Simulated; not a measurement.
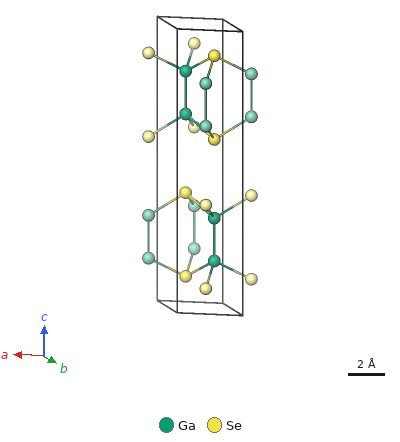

*The input geometry (ball-and-stick view of the cell of the calculation, seen at an oblique angle; neighbours outside the cell are drawn fainter).*

**Single-point calculation, with input and output: GaSe**

- system: GaSe (P6₃/mmc, 8 atoms in the cell)
- method: DFT, dielectric-dependent PBE0 (fraction 1/eps_inf of PBE), plane waves, PAW

The structure derives from an entry of the Crystallography Open Database. The run did not end well. The geometry comes from this level: r2scan-rvv10.

Input file:
```yaml
crystal:
  lattice:
    - [3.7538614134, 0.0, 0.0]
    - [-1.8769307067, 3.2509393463, 0.0]
    - [0.0, 0.0, 16.1141386581]
  atoms:
    - { symbol: Ga, position: [0.3333333333, 0.6666666667, 0.1745426792] }
    - { symbol: Ga, position: [0.6666666667, 0.3333333333, 0.6745426792] }
    - { symbol: Ga, position: [0.3333333333, 0.6666666667, 0.3254573208] }
    - { symbol: Ga, position: [0.6666666667, 0.3333333333, 0.8254573208] }
    - { symbol: Se, position: [0.3333333333, 0.6666666667, 0.6026786838] }
    - { symbol: Se, position: [0.6666666667, 0.3333333333, 0.1026786838] }
    - { symbol: Se, position: [0.3333333333, 0.6666666667, 0.8973213162] }
    - { symbol: Se, position: [0.6666666667, 0.3333333333, 0.3973213162] }
  host: atoms
kpoints:
  mp_grid: { grid: [6, 6, 2] }
  band_path:
    path:
      - [0.0, 0.0, 0.0]
      - [0.5, 0.0, 0.0]
      - [0.3333333333, 0.3333333333, 0.0]
      - [0.0, 0.0, 0.5]
      - [0.5, 0.0, 0.5]
      - [0.3333333333, 0.3333333333, 0.5]
    npoints: 1
hamiltonian:
  xc:
    exchange: pbe
    correlation: pbe
    exx: { coeff: inverse_dielectric }
scf:
  occupations: { method: fixed }
  n_extra_bands: 6
output:
  forces: true
  stress: true
  eigenvalues: true
  write_density: true
  write_potential: true
  elf: true
  volumetric_format: npy
```

Hardware: 8 threads of Intel Xeon @ 2.70GHz, 189 GiB of memory available, shared host.

Run as:
```bash
dft run input.yaml --threads 8 --pin off --max-ram 20275MiB --backend cpu --events-out ev --progress --plain --runs-dir out
```

Output:
```
Warning: output.stress: scf.convergence.dr2_threshold = 1e-7 eV (the SCF's general default) is looser than the 8e-10 eV advised for a printed stress (1e-10 eV for each atom of the cell: 8). What an SCF threshold leaves in a stress goes as its square root, and in the free energy as the threshold itself, and one threshold admits the most on a small cell: of the crystals measured, under no hybrid functional and no lock of the moments, on runs that ended without the residual-converged pass, on stresses that held no estimate of that error, the worst erred by over 100 MPa in a component at 1e-7 eV an atom and by under 5 at 1e-10. Set scf.convergence.dr2_threshold to 8e-10 eV or tighter. The threshold is an SCF's pass mark: one that does not reach it within its budget of iterations ends unconverged, or closes short of it on a stop that the run arms, and scf.convergence.dr2_threshold's page says what that costs each kind of run
Warning: output.stress: scf.exx.energy_threshold = 1e-6 eV is looser than the 8e-8 eV advised for a stress under a hybrid functional (1e-8 eV for each atom of the cell: 8). Every SCF of the exchange loop can meet its threshold on dr2 while the loop round them stops early: no threshold on dr2 bounds what that leaves in the stress. Set scf.exx.energy_threshold to 8e-8 eV or tighter. The threshold is the loop's pass mark: a loop that does not reach it within its budget of cycles ends unconverged, and scf.exx.energy_threshold's page has the law
scf.n_extra_bands = 6 over 58 filled bands (N_el = 116.0): the run solves 64 bands
the fraction of exact exchange is that of a crystal of Ga4Se4
Engine: dft, x86_64-unknown-linux-gnu
Pseudopotentials: kind: paw
Pseudopotential: Ga, paw, valence charge 13, recommended cutoff 420 eV (normal), Ga.paw
Pseudopotential: Se, paw, valence charge 16, recommended cutoff 420 eV (normal), Se.paw
Functional definition: unnamed
  parameter a_1 = 0.25
  exchange = (1 - a_1)*pbe_x + a_1*exact_x
  correlation = pbe_c
  a weight of exact exchange comes from the crystal, and the text's number only plans the run
Solving k-mesh 6×6×4 for the fraction of exact exchange
ε∞ on k-mesh 6×6×4 of a primitive cell, without crystal.supercell, crystal.defects and total_charge: xx 8.1072, yy 8.1072, zz 6.2724; 3/Tr ε∞, of that cell with its empty space = 0.1334118596738091; solved inside the basis of its states, on 8×8×6 points, each entry to 0.0528, at a least direct gap of 0.987 eV
davidson cushion auto → on  (no smearing: the cushion is to keep the highest requested band from converging to the state above it; pin scf.eigensolver.cushion to override)
Crystal: 8 atoms, lattice volume = 196.650 Å³
Basis set: ecut = 420 eV, 3893 PW (Γ), exchange–correlation on 54×54×216 points (8 copies of the dense FFT grid, shifted against one another)
Bands: 64, of which v1, the nominal top of the filled ones, is band 58 counted from 1 (57 counted from 0)
Symmetry: 24 space group operations
Space group: P63/mmc (ITA 194), of the structure as read, at distance tolerance 5.8e-5 Å
k-points: 14 of 72
Non-local potential: Ga, projectors of the file, l = 0: 2, l = 1: 2, l = 2: 3, l = 3: 1
Non-local potential: Se, projectors of the file, l = 0: 2, l = 1: 2, l = 2: 3, l = 3: 1
PAW form: soft (Blöchl's): semilocal exchange-correlation on the pseudo side does not see the compensation charge
PAW frozen core: Ga, regenerated for the run's functional, and the local potential with it (the file was generated under x = pbe(κ = 0.804, μ = 0.2195149727645171), c = pbe(β = 0.06672455060314922))
PAW frozen core: Se, regenerated for the run's functional, and the local potential with it (the file was generated under x = pbe(κ = 0.804, μ = 0.2195149727645171), c = pbe(β = 0.06672455060314922))
PAW one-centre angular grid: Ga, 590 points (default); XC on 64 Gauss nodes
PAW one-centre angular grid: Se, 590 points (default); XC on 64 Gauss nodes
Initial density: superposition of atomic densities (neutral atoms: chi_scale 0, normalization atom), corrected by the library's trained network
Initial wavefunctions: pseudopotential atomic-orbital guess
Functional: x = pbe(κ = 0.804, μ = 0.2195149727645171), c = pbe(β = 0.06672455060314922), warm-up for x = 0.8665881403261909 pbe(κ = 0.804, μ = 0.2195149727645171) + 0.1334118596738091 exact, c = pbe(β = 0.06672455060314922)
SCF iter   1: F=—  HF=-37012.987159 eV  |F-HF|=—  |Δ(HF+E_count)|=         —  Δρ=1.27e-3  dr2=2.46e-3  ethr=1.77e-3  ⟨swp⟩=6.9  Hψ=3577  notcnv=0
preconditioner: auto → none  [insulator: Δε(μ)=0.989 eV  Ē_g=13.446 eV  n_scr=66 (ndim 8)  ℏωp=23.1 eV  f_vac=0.110]
SCF iter   2: F=—  HF=-37012.988694 eV  |F-HF|=—  |Δ(HF+E_count)|=   1.54e-3  Δρ=5.66e-4  dr2=1.03e-3  ethr=2.12e-6  ⟨swp⟩=4.4  Hψ=3309  notcnv=0
SCF iter   3: F=—  HF=-37012.988973 eV  |F-HF|=—  |Δ(HF+E_count)|=   2.79e-4  Δρ=3.73e-4  dr2=1.10e-3  ethr=8.87e-7  ⟨swp⟩=4.1  Hψ=2281  notcnv=0
iter 4 solved again at ethr=1.28e-8 eV; its pass at ethr=8.87e-7 eV (dr2=1.48e-5 eV) is discarded
SCF iter   4: F=-37012.988898 eV  HF=-37012.988864 eV  |F-HF|=3.44e-5  |Δ(HF+E_count)|=   1.09e-4  Δρ=1.28e-4  dr2=1.56e-5  ethr=1.28e-8  ⟨swp⟩=4.1  Hψ=4748  notcnv=0
SCF 1 stopped early in 4 iterations: F = -37012.988898 eV  dr2 = 1.56e-5
  greatest PAW one-centre occupation: 1.000 electrons in one spin orbital (limit 2), on the Se atom at site 6 (counted from 0), in its partial waves of l = 2
Initial density: handed on by an earlier stage of this run
Initial wavefunctions: those handed on with the density
Functional: x = 0.8665881403261909 pbe(κ = 0.804, μ = 0.2195149727645171) + 0.1334118596738091 exact, c = pbe(β = 0.06672455060314922)
Frozen-core exchange: fock
SCF iter   1: F=—  HF=-37017.246974 eV  |F-HF|=—  |Δ(HF+E_count)|=         —  Δρ=6.57e-3  dr2=4.09e-2  ethr=1.34e-7  ⟨swp⟩=7.8  Hψ=4906  notcnv=0
preconditioner: auto → none  [insulator: Δε(μ)=1.735 eV  Ē_g=15.216 eV  n_scr=66 (ndim 8)  ℏωp=23.1 eV  f_vac=0.107]
SCF iter   2: F=—  HF=-37017.228571 eV  |F-HF|=—  |Δ(HF+E_count)|=   1.84e-2  Δρ=1.60e-3  dr2=1.23e-2  ethr=1.34e-7  ⟨swp⟩=5.0  Hψ=3926  notcnv=0
SCF iter   3: F=—  HF=-37017.227396 eV  |F-HF|=—  |Δ(HF+E_count)|=   1.18e-3  Δρ=1.16e-3  dr2=5.13e-3  ethr=1.34e-7  ⟨swp⟩=5.0  Hψ=3804  notcnv=0
SCF iter   4: F=—  HF=-37017.235687 eV  |F-HF|=—  |Δ(HF+E_count)|=   8.29e-3  Δρ=1.27e-3  dr2=1.15e-3  ethr=1.34e-7  ⟨swp⟩=4.2  Hψ=3767  notcnv=0
SCF iter   5: F=—  HF=-37017.235517 eV  |F-HF|=—  |Δ(HF+E_count)|=   1.70e-4  Δρ=6.29e-4  dr2=3.89e-4  ethr=1.34e-7  ⟨swp⟩=3.2  Hψ=2464  notcnv=0
SCF iter   6: F=—  HF=-37017.235417 eV  |F-HF|=—  |Δ(HF+E_count)|=   9.99e-5  Δρ=1.27e-4  dr2=2.99e-5  ethr=1.34e-7  ⟨swp⟩=4.0  Hψ=2574  notcnv=0
SCF iter   7: F=—  HF=-37017.235602 eV  |F-HF|=—  |Δ(HF+E_count)|=   1.85e-4  Δρ=7.74e-5  dr2=5.35e-5  ethr=1.07e-8  ⟨swp⟩=4.1  Hψ=2528  notcnv=0
SCF iter   8: F=-37017.235589 eV  HF=-37017.235590 eV  |F-HF|=5.31e-7  |Δ(HF+E_count)|=   1.20e-5  Δρ=1.21e-5  dr2=1.09e-6  ethr=1.07e-8  ⟨swp⟩=4.1  Hψ=2319  notcnv=0
SCF 2 stopped early in 8 iterations: F = -37017.235589 eV  dr2 = 1.09e-6
  Residual-converged pass: ⟨swp⟩=4.0  Hψ=3091  notcnv=0  max |occ|·‖R‖ = 5.9e-6 eV (tolerance 6.7e-6 eV)  dr2=9.30e-7  dr2_onsite=5.32e-8  max |Δocc| = 0.0e0
hybrid outer 1: dexx = +9.615e-3 eV, tail = 3.10e-5 eV
Frozen-core exchange: fock
SCF iter   1: F=—  HF=-37017.235622 eV  |F-HF|=—  |Δ(HF+E_count)|=         —  Δρ=2.51e-5  dr2=3.00e-6  ethr=1.33e-7  ⟨swp⟩=3.0  Hψ=2030  notcnv=0
preconditioner: auto → none  [insulator: Δε(μ)=1.770 eV  Ē_g=15.140 eV  n_scr=66 (ndim 8)  ℏωp=23.1 eV  f_vac=0.108]
SCF iter   2: F=—  HF=-37017.235622 eV  |F-HF|=—  |Δ(HF+E_count)|=   2.33e-7  Δρ=1.05e-5  dr2=1.78e-7  ethr=2.42e-9  ⟨swp⟩=4.0  Hψ=3066  notcnv=0
SCF iter   3: F=—  HF=-37017.235623 eV  |F-HF|=—  |Δ(HF+E_count)|=   3.08e-7  Δρ=5.20e-6  dr2=3.39e-8  ethr=1.22e-10  ⟨swp⟩=4.1  Hψ=3191  notcnv=0
SCF iter   4: F=—  HF=-37017.235623 eV  |F-HF|=—  |Δ(HF+E_count)|=   9.06e-9  Δρ=1.15e-6  dr2=1.88e-9  ethr=2.57e-11  ⟨swp⟩=3.0  Hψ=2119  notcnv=0
SCF iter   5: F=-37017.235623 eV  HF=-37017.235623 eV  |F-HF|=9.46e-11  |Δ(HF+E_count)|=   1.08e-9  Δρ=3.68e-7  dr2=6.13e-10  ethr=2.16e-12 (applied; sched 1.20e-12)  ⟨swp⟩=4.0  Hψ=3154  notcnv=0
SCF 3 converged in 5 iterations: F = -37017.235623 eV  dr2 = 6.13e-10
  Residual-converged pass: ⟨swp⟩=2.0  Hψ=1482  notcnv=0  max |occ|·‖R‖ = 8.0e-7 eV (tolerance 8.9e-7 eV)  dr2=6.13e-10  dr2_onsite=6.71e-11  max |Δocc| = 0.0e0
  greatest PAW one-centre occupation: 1.000 electrons in one spin orbital (limit 2), on the Se atom at site 7 (counted from 0), in its partial waves of l = 2
```

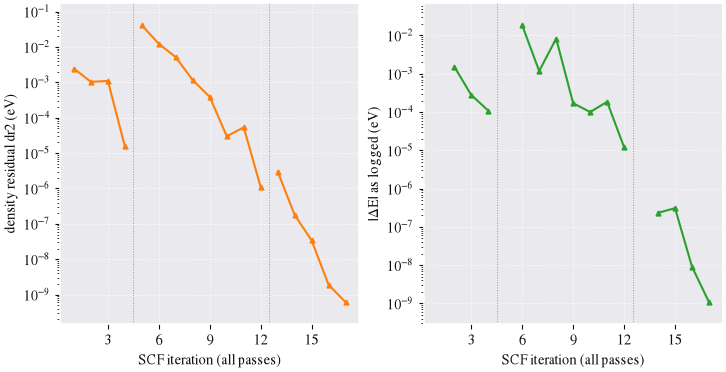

*Convergence of the self-consistent field: density residual dr2 and size of the energy change against the SCF iteration. The run starts with a semilocal functional; after that each stretch between dotted lines is one SCF of the hybrid functional between two exact rebuilds of the exchange operator by the outer loop. Early passes are stopped at a loose threshold.*

The passes take 4, 8 and 5 iterations.

```
hybrid outer 2: dexx = +3.929e-7 eV, tail = 7.24e-9 eV, Δε = 1.09e-3 eV (about 2.50e-5 eV left of the loop's levels), ΔF = 7.82e-4 eV/Å (tail 2.23e-4)
NSCF: frozen V_eff on 6 k-points
```

What the run reported:

```json
{"quantity": "outcome", "value": "stopped at the time limit"}
{"quantity": "space group (tolerance 0.01 Å)", "value": "P6₃/mmc (194)"}
{"quantity": "wall time", "value": "6 min (CPU time 39 min)"}
{"quantity": "peak memory", "value": "5.2 GiB"}
```

Diagnosis:

The run was cut off by its time limit, so the output is incomplete. The program warns: the exchange loop's threshold is looser than advised for the stress; the SCF threshold is looser than advised for the printed stress.
